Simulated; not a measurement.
## Run report: Ti₂AlC, phonon calculation

Ti₂AlC (8 atoms in the cell), computed with DFT PBEsol, scalar-relativistic, plane waves, PAW, no spin polarisation.

The structure derives from a Materials Project entry. It belongs to a series of runs on one base structure; here: phonons at rest. Figures and captions count atoms from 1; the log counts them from 0 in places.

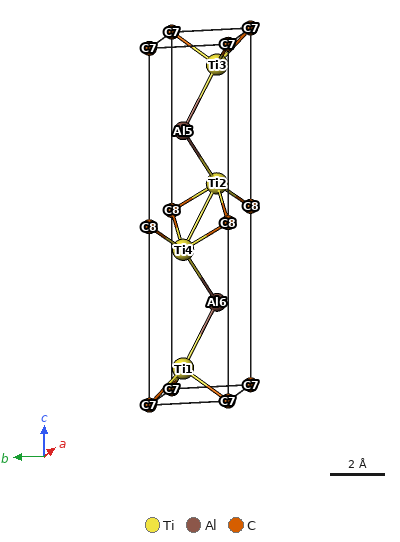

**Figure 1.** The structure (ball-and-stick view of the cell of the calculation, seen at an oblique angle; atoms are numbered from 1 in the order of the input). An atom can appear more than once, as a periodic image.

**Input**
```yaml
crystal:
  lattice:
    - [3.0361266551, 0.0, 0.0]
    - [-1.5180633275, 2.6293628124, 0.0]
    - [0.0, 0.0, 13.6488138373]
  atoms:
    - { symbol: Ti, position: [0.3333333333, 0.6666666667, 0.0835412113] }
    - { symbol: Ti, position: [0.6666666667, 0.3333333333, 0.5835412113] }
    - { symbol: Ti, position: [0.6666666667, 0.3333333333, 0.9164587887] }
    - { symbol: Ti, position: [0.3333333333, 0.6666666667, 0.4164587887] }
    - { symbol: Al, position: [0.3333333333, 0.6666666667, 0.75] }
    - { symbol: Al, position: [0.6666666667, 0.3333333333, 0.25] }
    - { symbol: C, position: [0.0, 0.0, 0.0] }
    - { symbol: C, position: [0.0, 0.0, 0.5] }
basis:
  ecutwfc: 420
kpoints:
  mp_grid: { grid: [12, 12, 4] }
hamiltonian:
  xc: pbesol
scf:
  occupations: { method: fermi_dirac, width: 0.15 }
output:
  eigenvalues: true
phonons:
  method: dfpt
  eigenvectors: true
```

Run on 2 threads of Intel Xeon (Granite Rapids), 32 GiB of memory available, shared host.

Command:
```bash
dft run input.yaml --threads 2 --pin off --max-ram 6144MiB --backend cpu --events-out ev --progress --plain --runs-dir out
```

**What the program printed**
```
band count auto-derived: 40 (N_el = 62.0; filled up to band 31; 39 by the electrons, moments and atoms)
Engine: dft, x86_64-unknown-linux-gnu
Pseudopotentials: kind: paw
Pseudopotential: Ti, paw, valence charge 12, recommended cutoff 420 eV (normal), Ti.paw
Pseudopotential: Al, paw, valence charge 3, recommended cutoff 420 eV (normal), Al.paw
Pseudopotential: C, paw, valence charge 4, recommended cutoff 420 eV (normal), C.paw
Functional definition: PBEsol
  exchange = pbesol_x
  correlation = pbesol_c
Crystal: 8 atoms, lattice volume = 108.960 Å³
Basis set: ecut = 420 eV, 2121 PW (Γ), exchange–correlation on 48×48×192 points (8 copies of the dense FFT grid, shifted against one another)
Bands: 40, of which v1, the nominal top of the filled ones, is band 31 counted from 1 (30 counted from 0)
Symmetry: 24 space group operations
k-points: 164 of 576 (irreducible under 2 space group operations, time reversal used)
Non-local potential: Ti, projectors of the file, l = 0: 3, l = 1: 2, l = 2: 3, l = 3: 1
Non-local potential: Al, projectors of the file, l = 0: 2, l = 1: 2, l = 2: 1
Non-local potential: C, projectors of the file, l = 0: 2, l = 1: 2, l = 2: 1
PAW form: soft (Blöchl's): semilocal exchange-correlation on the pseudo side does not see the compensation charge
PAW frozen core: Ti, regenerated for the run's functional, and the local potential with it (the file was generated under x = pbe(κ = 0.804, μ = 0.2195149727645171), c = pbe(β = 0.06672455060314922))
PAW frozen core: Al, regenerated for the run's functional, and the local potential with it (the file was generated under x = pbe(κ = 0.804, μ = 0.2195149727645171), c = pbe(β = 0.06672455060314922))
PAW frozen core: C, regenerated for the run's functional, and the local potential with it (the file was generated under x = pbe(κ = 0.804, μ = 0.2195149727645171), c = pbe(β = 0.06672455060314922))
PAW one-centre angular grid: Ti, 590 points (default); XC on 64 Gauss nodes
PAW one-centre angular grid: Al, 110 points (default); XC on 64 Gauss nodes
PAW one-centre angular grid: C, 110 points (default); XC on 64 Gauss nodes
Initial density: superposition of atomic densities (neutral atoms: chi_scale 0, normalization atom), corrected by the library's trained network
Initial wavefunctions: pseudopotential atomic-orbital guess
Functional: x = pbesol(κ = 0.804, μ = 0.12345679012345678), c = pbesol(β = 0.046)
SCF iter   1: F=—  HF=-11444.267437 eV  |F-HF|=—  |Δ(HF+E_count)|=         —  Δρ=5.78e-3  dr2=3.36e-2  ethr=1.77e-3  ⟨swp⟩=5.8  Hψ=26819  notcnv=0
preconditioner: auto → Kerker (q_TF=auto, 2.484 Å⁻¹)  [metal: Δε(μ)=0.033 eV  Ē_g=5.621 eV  σ=0.150 eV  W_gap=0.06  n_scr=28 (ndim 8)  ℏωp=19.5 eV  f_vac=0.000  D(μ)=3.09/eV (n_scr^D=8)]
SCF iter   2: F=—  HF=-11444.258318 eV  |F-HF|=—  |Δ(HF+E_count)|=   9.12e-3  Δρ=2.53e-3  dr2=7.01e-3  ethr=5.43e-5  ⟨swp⟩=2.7  Hψ=11791  notcnv=0
SCF iter   3: F=—  HF=-11444.256360 eV  |F-HF|=—  |Δ(HF+E_count)|=   1.96e-3  Δρ=5.25e-4  dr2=3.23e-4  ethr=1.13e-5  ⟨swp⟩=2.0  Hψ=9053  notcnv=0
SCF iter   4: F=—  HF=-11444.256301 eV  |F-HF|=—  |Δ(HF+E_count)|=   5.90e-5  Δρ=1.69e-4  dr2=6.08e-5  ethr=5.21e-7  ⟨swp⟩=2.1  Hψ=8718  notcnv=0
SCF iter   5: F=—  HF=-11444.256288 eV  |F-HF|=—  |Δ(HF+E_count)|=   1.34e-5  Δρ=2.98e-5  dr2=3.25e-6  ethr=9.81e-8  ⟨swp⟩=2.0  Hψ=8359  notcnv=0
SCF iter   6: F=—  HF=-11444.256288 eV  |F-HF|=—  |Δ(HF+E_count)|=   2.69e-7  Δρ=6.77e-6  dr2=5.85e-8  ethr=5.25e-9  ⟨swp⟩=2.0  Hψ=8627  notcnv=0
SCF iter   7: F=—  HF=-11444.256288 eV  |F-HF|=—  |Δ(HF+E_count)|=   1.40e-8  Δρ=1.05e-6  dr2=4.44e-9  ethr=9.44e-11  ⟨swp⟩=2.1  Hψ=9309  notcnv=0
SCF iter   8: F=—  HF=-11444.256288 eV  |F-HF|=—  |Δ(HF+E_count)|=  5.49e-10  Δρ=3.44e-7  dr2=1.33e-10  ethr=7.17e-12  ⟨swp⟩=2.0  Hψ=8627  notcnv=0
SCF iter   9: F=-11444.256288 eV  HF=-11444.256288 eV  |F-HF|=1.82e-12  |Δ(HF+E_count)|=  3.64e-11  Δρ=8.20e-8  dr2=7.28e-12  ethr=1.00e-12  ⟨swp⟩=5.8  Hψ=26751  notcnv=0
SCF 1 converged in 9 iterations: F = -11444.256288 eV  dr2 = 7.28e-12
  greatest PAW one-centre occupation: 0.999 electrons in one spin orbital (limit 2), on the Ti atom at site 3 (counted from 0), in its partial waves of l = 0
```

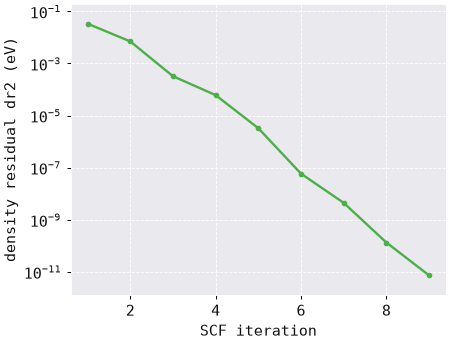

**Figure 2.** Convergence of the self-consistent field: density residual dr2 against the SCF iteration. The residual falls at every step.

```
DFPT response loops at Γ: preconditioner auto → Kerker (q_TF=auto, 2.484 Å⁻¹) (partly filled bands, converged f_vac=0.000); β = 1.00, the filter's whole step (`scf.mixing.beta` (0.50) is not read by the response loops under this deck's `scf.mixing.preconditioner`; to damp them name `kerker` or `kerker_dos`, under which they read `scf.mixing.beta`, and type it under 1.00, their step now; both keys bind the ground state too); Broyden in place of MSR1
SCF converged after 9 iterations
Free energy (F): -11444.256288 eV
Harris-Foulkes:  -11444.256288 eV  (|F-HF|=1.82e-12)
Internal energy: -11444.011955 eV  (E = F + TS)
E sigma→0 (E₀):  -11444.134121 eV
Entropy (-TS):   -0.244333 eV (-30.542 meV/atom)
Fermi energy:    11.681080 eV
--- Per-component energies (eV) ---
  E_band       = -616.968058
  E_kinetic    = 1319.351495
  E_local      = -5536.663727  (includes V_loc(G=0)·N_el)
  E_nonlocal   = 106.176107
  E_hartree    = 2431.829206
  E_xc         = -566.540413
  E_vxc        = -670.386519  (∫ρ·V_xc dr)
  E_paw        = -5187.761412  (= ΣΔE_a)
  E_vpaw       = -699.104236  (= ΣTr[D̂ρ^β])
  E_aug_tail   = 0.000500  (compensation charges beyond the density's cutoff)
  E_ewald      = -4011.041726
  E_core_change = 0.638016  (= ΣΔE_core)
  E_smearing   = -0.244333  (= −TS)
  E_closure    = -0.000000  (closes the sum)
  Σ components = -11444.256288   (vs F -11444.256288, Δ=0.00e0)
--- Band table (eV; the first three rows and the last of 164) ---
  k-point 0: bands = ["-44.5402", "-44.5401", "-44.4605", "-44.4605", "-21.2038", "-21.2013", "-20.7822", "-20.7795", "-20.6900", "-20.6900", "-20.6899", "-20.6899", "-20.6367", "-20.6367", "-20.6367", "-20.6367", "0.4632", "0.5485", "3.7084", "4.2019", "6.2530", "7.1822", "9.3571", "9.3571", "9.3605", "9.3605", "9.3959", "10.2982", "12.0526", "12.3721", "12.6033", "12.6033", "12.6228", "12.6228", "13.5574", "13.5574", "13.6037", "13.6037", "14.4017", "14.4017"]
  k-point 1: bands = ["-44.5402", "-44.5401", "-44.4605", "-44.4605", "-21.2034", "-21.2017", "-20.7818", "-20.7799", "-20.6900", "-20.6900", "-20.6899", "-20.6899", "-20.6367", "-20.6367", "-20.6367", "-20.6367", "0.4751", "0.5353", "3.7698", "4.1145", "6.3883", "7.0339", "9.3577", "9.3577", "9.3600", "9.3600", "9.5414", "10.1685", "12.1136", "12.3357", "12.6061", "12.6061", "12.6199", "12.6199", "13.5639", "13.5639", "13.5966", "13.5966", "14.4108", "14.4108"]
  k-point 2: bands = ["-44.5401", "-44.5401", "-44.4605", "-44.4605", "-21.2026", "-21.2026", "-20.7809", "-20.7809", "-20.6900", "-20.6900", "-20.6900", "-20.6900", "-20.6367", "-20.6367", "-20.6367", "-20.6367", "0.5046", "0.5046", "3.9299", "3.9299", "6.7053", "6.7053", "9.3589", "9.3589", "9.3589", "9.3589", "9.8620", "9.8620", "12.2363", "12.2363", "12.6130", "12.6130", "12.6130", "12.6130", "13.5799", "13.5799", "13.5799", "13.5799", "14.4323", "14.4323"]
  k-point 163: bands = ["-44.4594", "-44.4594", "-44.4328", "-44.4328", "-21.1191", "-21.1191", "-21.0399", "-21.0399", "-20.9610", "-20.9610", "-20.8218", "-20.8218", "-20.7913", "-20.7913", "-20.7495", "-20.7495", "1.9503", "1.9503", "7.0863", "7.0863", "7.7284", "7.7284", "8.6718", "8.6718", "8.9291", "8.9291", "10.5979", "10.5979", "10.9987", "10.9987", "11.2584", "11.2584", "12.2346", "12.2346", "13.4292", "13.4292", "14.0551", "14.0551", "14.8317", "14.8317"]
--- Phonons (Γ-DFPT): 6 representative perturbations + reference, on 164 of 576 k-points (Σ response iterations 20) ---
  k mesh reduced under 2 symmetry operations, with k and −k counted as one. Each operation leaves every solved perturbation unchanged. A smaller set is not used because it would not reduce the number of displacements times k-points to solve
  ASR residual: 2.204e-3 → 0.000e0 eV/Å²; symmetrization residual: 9.653e-6 eV/Å²
  ASR residual per site (eV/Å²): 2.20e-3 2.20e-3 2.20e-3 2.20e-3 2.29e-5 2.29e-5 1.94e-5 1.94e-5
  Γ frequencies (cm⁻¹): 0.00 0.00 0.00 97.19 97.19 149.06 149.31 149.31 176.97 176.97 252.40 272.17 272.17 272.31 272.31 315.91 361.93 394.33 605.80 610.57 658.97 658.97 659.48 659.48
  non-analytic LO–TO correction: not included (Born effective charges unavailable; polar crystals: no LO–TO splitting at Γ)
```

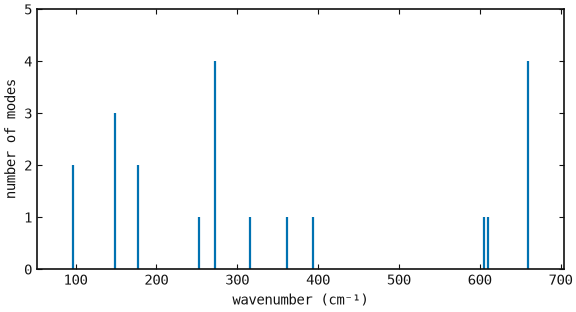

**Figure 3.** Optical phonons at the zone centre (no LO–TO term); neighbouring modes closer than 3 cm⁻¹ are counted in one stick. 21 modes from 97 to 659 cm⁻¹, none imaginary.

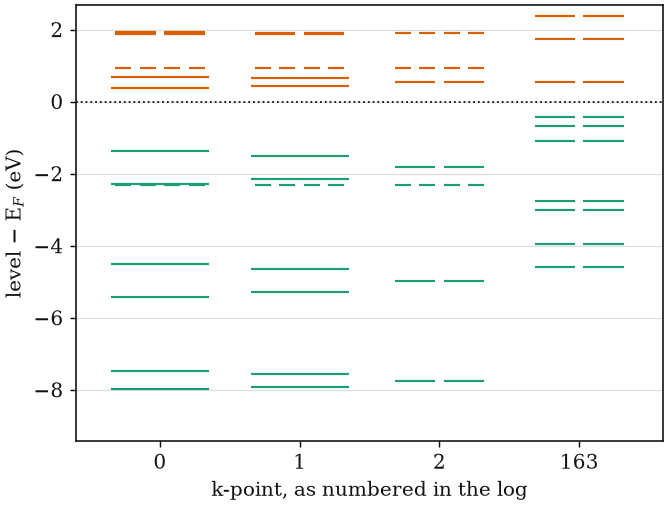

**Figure 4.** Kohn–Sham levels near the Fermi level (dotted) at the few k-points that the log prints; levels within 0.02 eV of each other stand side by side. The system is metallic on the full mesh.

**Summary**

| quantity | value |
| --- | --- |
| outcome | converged |
| space group (tolerance 0.01 Å) | P6₃/mmc (194) |
| electrons treated | 62 |
| free energy | −11444.2563 eV |
| Fermi energy | 11.681 eV |
| gap on the k-point mesh | none (metallic) |
| wall time | 3.1 min (CPU time 5.9 min) |
| peak memory | 2.7 GiB |

Results for this metal are sensitive to the k-point mesh.
